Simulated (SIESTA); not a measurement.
## TiPbO3: 7 runs along one coordinate

System: TiPbO3 (Pm-3m, 5 atoms in the cell).
Method: Kohn-Sham DFT of a periodic cell, PBE, PseudoDojo 0.4 standard, converted to PSML, no spin polarisation (SIESTA 5.4.2).

The 7 runs differ only in the geometry, by an even scaling of the cell at fixed fractional positions. The structure derives from a Materials Project entry.

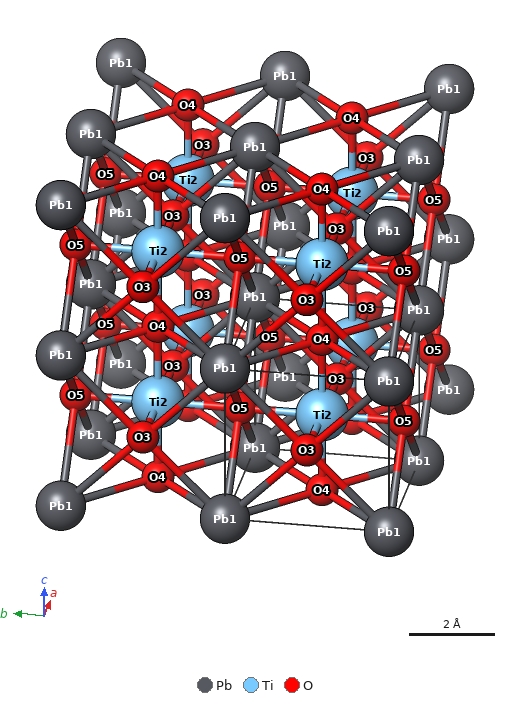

Figure 1. The structure of run 4 (ball-and-stick view of the cell of the calculation, repeated 2 × 2 × 2, seen at an oblique angle; atoms are numbered from 1 in the order of the input).

## Input of run 4
```
SystemName                      TiPbO3
SystemLabel                     TiPbO3
NumberOfSpecies                 3
NumberOfAtoms                   5
%block ChemicalSpeciesLabel
  1  82 Pb
  2  22 Ti
  3   8 O
%endblock ChemicalSpeciesLabel

LatticeConstant                 1.0 Ang
%block LatticeVectors
     3.9690490000     0.0000000000     0.0000000000
     0.0000000000     3.9690490000     0.0000000000
     0.0000000000     0.0000000000     3.9690490000
%endblock LatticeVectors
AtomicCoordinatesFormat         Ang
%block AtomicCoordinatesAndAtomicSpecies
     0.0000000000     0.0000000000     0.0000000000  1
     1.9845245000     1.9845245000     1.9845245000  2
     0.0000000000     1.9845245000     1.9845245000  3
     1.9845245000     1.9845245000     0.0000000000  3
     1.9845245000     0.0000000000     1.9845245000  3
%endblock AtomicCoordinatesAndAtomicSpecies

%block kgrid.MonkhorstPack
    7   0   0  0.0
    0   7   0  0.0
    0   0   7  0.0
%endblock kgrid.MonkhorstPack
XC.Functional                   GGA
XC.Authors                      PBE
PAO.BasisSize                   DZP
PAO.EnergyShift                 0.002 Ry
Mesh.Cutoff                     800 Ry
OccupationFunction              FD
ElectronicTemperature           0.05 eV
MaxSCFIterations                120
SCF.MustConverge                false
SCF.Mixer.Method                Pulay
SCF.Mixer.Weight                0.25
SCF.Mixer.History               8
SCF.DM.Tolerance                5.0e-05
SCF.H.Tolerance                 1.0e-03 eV
WriteForces                     true
Charge.Mulliken                 end
```

Command:
```bash
siesta < TiPbO3.fdf > TiPbO3.out 2>&1
```

Run 2 differs from it as follows:
```diff
-     3.9690490000     0.0000000000     0.0000000000
-     0.0000000000     3.9690490000     0.0000000000
-     0.0000000000     0.0000000000     3.9690490000
+     3.9154066270     0.0000000000     0.0000000000
+     0.0000000000     3.9154066270     0.0000000000
+     0.0000000000     0.0000000000     3.9154066270
-     1.9845245000     1.9845245000     1.9845245000  2
-     0.0000000000     1.9845245000     1.9845245000  3
-     1.9845245000     1.9845245000     0.0000000000  3
-     1.9845245000     0.0000000000     1.9845245000  3
+     1.9577033135     1.9577033135     1.9577033135  2
+     0.0000000000     1.9577033135     1.9577033135  3
+     1.9577033135     1.9577033135     0.0000000000  3
+     1.9577033135     0.0000000000     1.9577033135  3
```

## Results, with one run withheld

| run | volume per atom (Å³) | free energy per atom, from the lowest run given (meV) | pressure (GPa) | gap on the mesh (eV) |
| --- | --- | --- | --- | --- |
| 1 | 11.755 | 31.36 | 13.34 | 1.67 |
| 2 | 12.005 | ? | ? | ? |
| 3 | 12.255 | 4.08 | 4.48 | 1.72 |
| 4 | 12.505 | 0.00 | 0.82 | 1.73 |
| 5 | 12.755 | 1.35 | −2.48 | 1.75 |
| 6 | 13.005 | 7.65 | −5.53 | 1.75 |
| 7 | 13.255 | 18.38 | −8.16 | 1.75 |

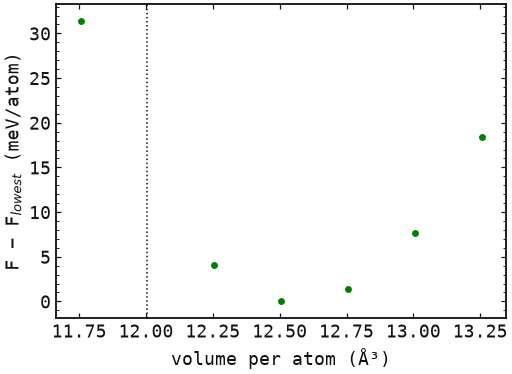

Figure 2. Free energy per atom of the runs given; the dotted line marks run 2.

What should run 2 give?

A cubic polynomial in V^(−2/3) (the Birch–Murnaghan form), fitted to the 6 runs given, misses them by at most 0.02 meV per atom. With x = V^(−2/3) − 0.18495 Å⁻², it reads F = −0.16388 − 76.453 x + 4.4326e+05 x² + 5.1564e+05 x³ (meV per atom). At run 2 it gives 14.32 meV per atom, and the run itself gives 14.26. The slope of the fit gives a pressure −dF/dV of 8.66 GPa there, and the run prints 8.65 GPa. The fit has its minimum at 12.564 Å³ per atom, where V d²F/dV² gives 172 GPa: the bulk modulus at this level, since symmetry fixes the shape and the positions. The gap on the mesh lies between 1.67 eV (run 1) and 1.75 eV (run 6); run 2 has 1.70 eV. These are gaps of this functional on this mesh, which can miss the band edges; they aren't the measured gap.

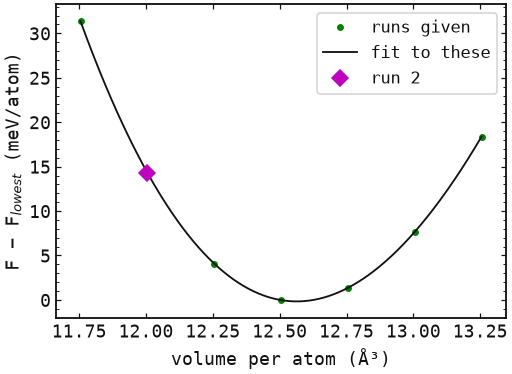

Figure 3. The fit and the withheld run.

## Some lines of the output (run 2)
```
[...]
outcell: Cell volume (Ang**3)        :     60.0248
stepf: Fermi-Dirac step function
siesta: Etot    =     -4868.870475
siesta: FreeEng =     -4868.870475
        iscf     Eharris(eV)        E_KS(eV)     FreeEng(eV)     dDmax    Ef(eV) dHmax(eV)
siesta: E_KS(eV) =            -4884.0877
siesta: E_KS - E_eggbox =     -4884.0877
siesta: Etot    =     -4884.087667
siesta: FreeEng =     -4884.087667
siesta:         Fermi =      -6.580136
siesta: Cell volume =         60.024785 Ang**3
    Orbital volume contribution        =           4.448386 eV
```

Notes: Points of doubt noted for this run: mulliken charges of long orbitals. Spin–orbit coupling is left out, which matters for Pb. With a small basis of atomic orbitals these values can differ much from converged plane-wave results.

Time and hardware: 7 timed runs behind this (PBE single point; inputs of 5 atoms) needed 2.4 to 3 min of wall time each (median 2.6 min), on one thread of Arm Neoverse V2. Launch command of the longest: `siesta TiPbO3.fdf > TiPbO3.out 2>&1`. The hosts were shared with other jobs.
